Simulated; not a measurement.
## MgO₂: a failed or faulty run and its cure

System: MgO₂ (R-3m, 12 atoms in the cell).
Method of run A: DFT, PBEsol, plane waves, PAW, no spin polarisation.

The structure derives from a Materials Project entry. Some settings of this run were made unusual or wrong on purpose. Text and figures count atoms from 1; the logs count them from 0 in places.

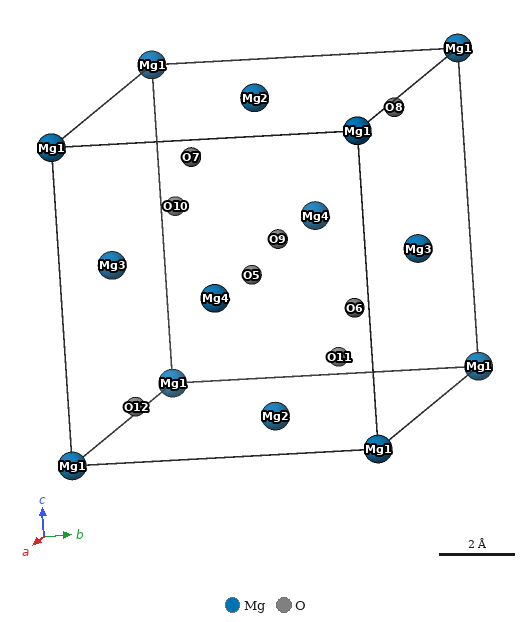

**Figure 1.** The structure (ball-and-stick view of the cell of the calculation, seen slightly off an axis; atoms are numbered from 1 in the order of the input). An atom can appear more than once, as a periodic image.

### Input file, run A
```yaml
crystal:
  lattice:
    - [-5.98598509, -3.4560101, 6.53348351]
    - [5.98598509, -3.4560101, 6.53348351]
    - [0.0, 6.91202021, 6.53348351]
  atoms:
    - { symbol: Mg, position: [0.0, 0.0, 0.0] }
    - { symbol: Mg, position: [0.5, 0.5, 0.0] }
    - { symbol: Mg, position: [0.5, 0.0, 0.5] }
    - { symbol: Mg, position: [0.0, 0.5, 0.5] }
    - { symbol: O, position: [0.4291433732, 0.4291433732, 0.4291433732] }
    - { symbol: O, position: [0.9291433732, 0.9291433732, 0.4291433732] }
    - { symbol: O, position: [0.9291433732, 0.4291433732, 0.9291433732] }
    - { symbol: O, position: [0.4291433732, 0.9291433732, 0.9291433732] }
    - { symbol: O, position: [0.5708566268, 0.5708566268, 0.5708566268] }
    - { symbol: O, position: [0.0708566268, 0.0708566268, 0.5708566268] }
    - { symbol: O, position: [0.0708566268, 0.5708566268, 0.0708566268] }
    - { symbol: O, position: [0.5708566268, 0.0708566268, 0.0708566268] }
basis:
  ecutwfc: 420
kpoints:
  mp_grid: { grid: [6, 6, 6] }
hamiltonian:
  xc: pbesol
scf:
  occupations: { method: gaussian, width: 0.05 }
  max_iter: 100
output:
  forces: true
  eigenvalues: true
  stress: true
```

Launched with:
```bash
dft run input.yaml --threads 2 --pin off --max-ram 5120MiB --backend cpu --events-out ev --progress --plain --runs-dir out
```

Hardware: 2 threads of Intel Xeon @ 2.50GHz (Skylake/Cascade Lake), 32 GiB of memory available, shared host.

### Output, shortened to warnings, some set-up lines, iterations and results (run A)
```
Basis set: ecut = 420 eV, 15855 PW (Γ), exchange–correlation on 128×128×128 points (8 copies of the dense FFT grid, shifted against one another)
Symmetry: 48 space group operations
k-points: 32 of 216
Initial density: superposition of atomic densities (neutral atoms: chi_scale 0, normalization atom), corrected by the library's trained network
[...]
SCF iter   1: F=—  HF=-12082.400861 eV  |F-HF|=—  |Δ(HF+E_count)|=         —  Δρ=1.70e-2  dr2=1.55e0  ethr=1.77e-3  ⟨swp⟩=7.5  Hψ=6942  notcnv=0
SCF iter   2: F=—  HF=-12082.777764 eV  |F-HF|=—  |Δ(HF+E_count)|=   3.77e-1  Δρ=5.40e-2  dr2=6.58e0  ethr=1.77e-3  ⟨swp⟩=2.2  Hψ=2591  notcnv=0  defer=120  recentre
SCF iter   3: F=—  HF=-12082.303287 eV  |F-HF|=—  |Δ(HF+E_count)|=   4.74e-1  Δρ=1.20e-2  dr2=3.23e-1  ethr=1.77e-3  ⟨swp⟩=2.0  Hψ=1804  notcnv=0  defer=119
SCF iter   4: F=—  HF=-12082.261155 eV  |F-HF|=—  |Δ(HF+E_count)|=   4.21e-2  Δρ=6.11e-3  dr2=8.98e-2  ethr=3.67e-4  ⟨swp⟩=1.2  Hψ=2102  notcnv=0  defer=108
SCF iter   5: F=—  HF=-12082.269479 eV  |F-HF|=—  |Δ(HF+E_count)|=   8.32e-3  Δρ=9.31e-3  dr2=1.85e-1  ethr=1.02e-4  ⟨swp⟩=3.0  Hψ=2696  notcnv=0  defer=108
SCF iter   6: F=—  HF=-12082.254812 eV  |F-HF|=—  |Δ(HF+E_count)|=   1.47e-2  Δρ=3.25e-3  dr2=2.24e-2  ethr=1.02e-4  ⟨swp⟩=1.0  Hψ=1684  notcnv=0  defer=108
SCF iter   7: F=—  HF=-12082.252627 eV  |F-HF|=—  |Δ(HF+E_count)|=   2.18e-3  Δρ=8.24e-4  dr2=1.48e-3  ethr=2.55e-5  ⟨swp⟩=1.0  Hψ=1684  notcnv=0  defer=108
SCF iter   8: F=—  HF=-12082.252487 eV  |F-HF|=—  |Δ(HF+E_count)|=   1.40e-4  Δρ=2.72e-4  dr2=1.69e-4  ethr=1.68e-6  ⟨swp⟩=1.0  Hψ=1684  notcnv=0  defer=108
SCF iter   9: F=—  HF=-12082.252471 eV  |F-HF|=—  |Δ(HF+E_count)|=   1.60e-5  Δρ=3.95e-5  dr2=3.89e-6  ethr=1.92e-7  ⟨swp⟩=1.0  Hψ=1684  notcnv=0  defer=108
SCF iter  10: F=—  HF=-12082.252990 eV  |F-HF|=—  |Δ(HF+E_count)|=   5.18e-4  Δρ=1.44e-5  dr2=4.73e-7  ethr=4.42e-9  ⟨swp⟩=1.2  Hψ=1692  notcnv=0  defer=108
SCF iter  11: F=-12082.252990 eV  HF=-12082.252990 eV  |F-HF|=4.15e-9  |Δ(HF+E_count)|=   4.43e-8  Δρ=1.61e-6  dr2=8.52e-9  ethr=1.14e-10  ⟨swp⟩=12.1  Hψ=7050  notcnv=0
SCF 1 converged in 11 iterations: F = -12082.252990 eV  dr2 = 8.52e-9
SCF converged after 11 iterations
Free energy (F): -12082.252990 eV
Harris-Foulkes:  -12082.252990 eV  (|F-HF|=4.15e-9)
Internal energy: -12082.126949 eV  (E = F + TS)
E sigma→0 (E₀):  -12082.189969 eV
Entropy (-TS):   -0.126041 eV (-10.503 meV/atom)
Fermi energy:    -3.923464 eV
--- Per-component energies (eV) ---
  E_band       = -2287.622703
  E_kinetic    = 1602.968320
  E_local      = -13107.659843  (includes V_loc(G=0)·N_el)
  E_nonlocal   = 783.005847
  E_hartree    = 4827.759555
  E_xc         = -647.983675
  E_vxc        = -829.433742  (∫ρ·V_xc dr)
  E_paw        = -2336.702764  (= ΣΔE_a)
  E_vpaw       = -392.038756  (= ΣTr[D̂ρ^β])
  E_aug_tail   = 0.017708  (compensation charges beyond the density's cutoff)
  E_ewald      = -3204.049849
  E_core_change = 0.517752  (= ΣΔE_core)
  E_smearing   = -0.126041  (= −TS)
  E_closure    = 0.000000  (closes the sum)
  Σ components = -12082.252990   (vs F -12082.252990, Δ=0.00e0)
--- Forces (eV/Å), atoms counted from 1 ---
  atom   1  Mg     0.00000000     0.00000000    -0.00000000
  atom   2  Mg    -0.00000000     0.00000000    -0.00000000
  atom   3  Mg    -0.00000000     0.00000000     0.00000000
  atom   4  Mg     0.00000000     0.00000000    -0.00000000
  atom   5  O     -0.00000000     0.00000000     0.48045672
  atom   6  O      0.00000000     0.00000000     0.48045672
  atom   7  O      0.00000000     0.00000000     0.48045672
  atom   8  O      0.00000000     0.00000000     0.48045672
  atom   9  O      0.00000000    -0.00000000    -0.48045672
  atom  10  O     -0.00000000    -0.00000000    -0.48045672
  atom  11  O      0.00000000    -0.00000000    -0.48045672
  atom  12  O      0.00000000    -0.00000000    -0.48045672
  max |Σ_I F_I| component: 1.11e-16 eV/Å
--- Stress (GPa, compression-positive) ---
       -3.104840      -0.000000       0.000000
        0.000000      -3.104840      -0.000000
        0.000000      -0.000000      -4.942211
  P = ⅓ Tr σ = -3.7173 GPa (-37.173 kbar)
```

> Diagnose this run and give a change of the input that cures it.

A setting was made wrong on purpose: a lattice typed in bohr (`crystal.lattice`). Numbers in bohr are read as ångström, so the cell is 1.89 times too large and the atoms hardly bond. The run converged all the same; its numbers are those of the faulty input and shouldn't be used.

A run of the same system that converges differs from this input as follows (lines with − go, lines with + come):
```diff
-    - [-5.98598509, -3.4560101, 6.53348351]
-    - [5.98598509, -3.4560101, 6.53348351]
-    - [0.0, 6.91202021, 6.53348351]
+    - [-3.1676469373, -1.828841812, 3.4573706248]
+    - [3.1676469373, -1.828841812, 3.4573706248]
+    - [0.0, 3.6576836239, 3.4573706248]
-  max_iter: 100
```

### Output, shortened to warnings, some set-up lines, iterations and results (run B)
```
Basis set: ecut = 420 eV, 2369 PW (Γ), exchange–correlation on 72×72×72 points (8 copies of the dense FFT grid, shifted against one another)
Symmetry: 48 space group operations
k-points: 32 of 216
Initial density: superposition of atomic densities (neutral atoms: chi_scale 0, normalization atom), corrected by the library's trained network
[...]
SCF iter   1: F=—  HF=-12134.701508 eV  |F-HF|=—  |Δ(HF+E_count)|=         —  Δρ=1.38e-2  dr2=2.00e-1  ethr=1.77e-3  ⟨swp⟩=6.0  Hψ=7389  notcnv=0  defer=12
SCF iter   2: F=—  HF=-12134.641701 eV  |F-HF|=—  |Δ(HF+E_count)|=   5.98e-2  Δρ=3.13e-3  dr2=9.06e-3  ethr=2.27e-4  ⟨swp⟩=2.1  Hψ=2764  notcnv=0  defer=219
SCF iter   3: F=—  HF=-12134.640728 eV  |F-HF|=—  |Δ(HF+E_count)|=   9.73e-4  Δρ=1.45e-3  dr2=1.23e-3  ethr=1.03e-5  ⟨swp⟩=2.0  Hψ=2206  notcnv=0  defer=91
SCF iter   4: F=—  HF=-12134.640903 eV  |F-HF|=—  |Δ(HF+E_count)|=   1.75e-4  Δρ=1.65e-4  dr2=2.67e-5  ethr=1.40e-6  ⟨swp⟩=2.0  Hψ=2208  notcnv=0  defer=91
SCF iter   5: F=—  HF=-12134.641473 eV  |F-HF|=—  |Δ(HF+E_count)|=   5.70e-4  Δρ=4.58e-5  dr2=1.89e-6  ethr=3.03e-8  ⟨swp⟩=2.4  Hψ=2962  notcnv=0  defer=91
SCF iter   6: F=-12134.641474 eV  HF=-12134.641474 eV  |F-HF|=3.20e-9  |Δ(HF+E_count)|=   9.62e-7  Δρ=9.17e-6  dr2=8.76e-8  ethr=1.14e-10  ⟨swp⟩=7.2  Hψ=7705  notcnv=0
SCF 1 converged in 6 iterations: F = -12134.641474 eV  dr2 = 8.76e-8
SCF converged after 6 iterations
Free energy (F): -12134.641474 eV
Harris-Foulkes:  -12134.641474 eV  (|F-HF|=3.20e-9)
Internal energy: -12134.641474 eV  (E = F + TS)
E sigma→0 (E₀):  -12134.641474 eV
Fermi energy:    8.039138 eV
--- Per-component energies (eV) ---
  E_band       = -1383.651192
  E_kinetic    = 1705.760184
  E_local      = -8461.607846  (includes V_loc(G=0)·N_el)
  E_nonlocal   = 771.422762
  E_hartree    = 2942.533191
  E_xc         = -699.187842
  E_vxc        = -898.895441  (∫ρ·V_xc dr)
  E_paw        = -2339.322621  (= ΣΔE_a)
  E_vpaw       = -385.413147  (= ΣTr[D̂ρ^β])
  E_aug_tail   = 0.019570  (compensation charges beyond the density's cutoff)
  E_ewald      = -6054.776624
  E_core_change = 0.517752  (= ΣΔE_core)
  E_smearing   = -0.000000  (= −TS)
  E_closure    = -0.000000  (closes the sum)
  Σ components = -12134.641474   (vs F -12134.641474, Δ=0.00e0)
--- Forces (eV/Å), atoms counted from 1 ---
  atom   1  Mg     0.00000000    -0.00000000    -0.00000000
  atom   2  Mg     0.00000000     0.00000000     0.00000000
  atom   3  Mg    -0.00000000     0.00000000     0.00000000
  atom   4  Mg     0.00000000     0.00000000    -0.00000000
  atom   5  O     -0.00000000     0.00000000    -0.00019109
  atom   6  O      0.00000000     0.00000000    -0.00019109
  atom   7  O      0.00000000     0.00000000    -0.00019109
  atom   8  O     -0.00000000     0.00000000    -0.00019109
  atom   9  O     -0.00000000    -0.00000000     0.00019109
  atom  10  O      0.00000000    -0.00000000     0.00019109
  atom  11  O      0.00000000    -0.00000000     0.00019109
  atom  12  O     -0.00000000    -0.00000000     0.00019109
  max |Σ_I F_I| component: 2.14e-17 eV/Å
--- Stress (GPa, compression-positive) ---
       -0.014429      -0.000000       0.000000
       -0.000000      -0.014429       0.000000
       -0.000000       0.000000      -0.015714
  P = ⅓ Tr σ = -0.0149 GPa (-0.149 kbar)
```

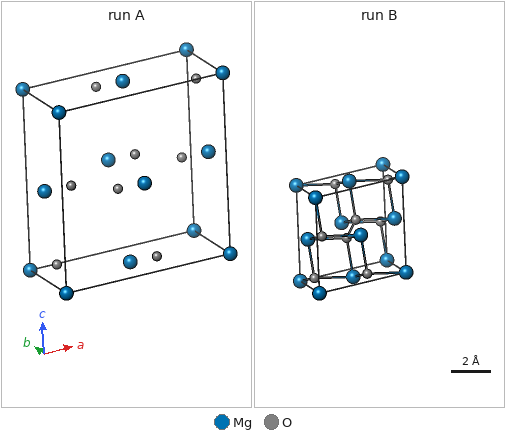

**Figure 2.** The two input geometries at one scale (ball-and-stick view of the cell of the calculation, seen slightly off an axis). No atom moves by more than 0.005 Å relative to the cell. Cell: a = b = c 9.511 → 5.033 Å (−47.1 %). Volume −85.2 %. Among the contacts that change: Mg–O 3.933 → 2.081 Å, O–O 2.778 → 1.470 Å.

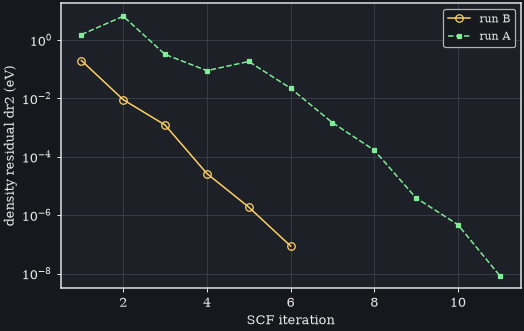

**Figure 3.** Convergence of the two runs: density residual dr2 against the SCF iteration. Run B takes 6 iterations in all, and run A takes 11.

### The two runs side by side

| quantity | run A | run B |
| --- | --- | --- |
| outcome | converged | converged |
| free energy per atom (eV) | −1006.8544 | −1011.2201 |
| energy per atom, smearing taken to zero (eV) | −1006.8492 | −1011.2201 |
| gap on the mesh (eV) | 0.00 | 2.48 |
| pressure (GPa) | −3.72 | −0.01 |
| volume per atom (Å³) | 67.58 | 10.01 |
| largest force (eV/Å) | 0.480 | 0.000 |
| SCF iterations | 11 | 6 |
| irreducible k-points | 32 | 32 |
| plane waves at Γ | 15855 | 2369 |
| wall time (shared host) | 41 s | 4.5 s |

With the same functional and potentials, run B lies 4365.7 meV per atom lower. A gap of 2.48 eV opens on the mesh, where run A has none. The pressure goes from −3.72 to −0.01 GPa. The largest force goes from 0.480 to 0.000 eV/Å. The volume per atom goes from 67.58 to 10.01 Å³. The SCF takes 6 iterations against 11. The plane waves at Γ go from 15855 to 2369. On the same kind of shared host run B took about 0.11 times as long.
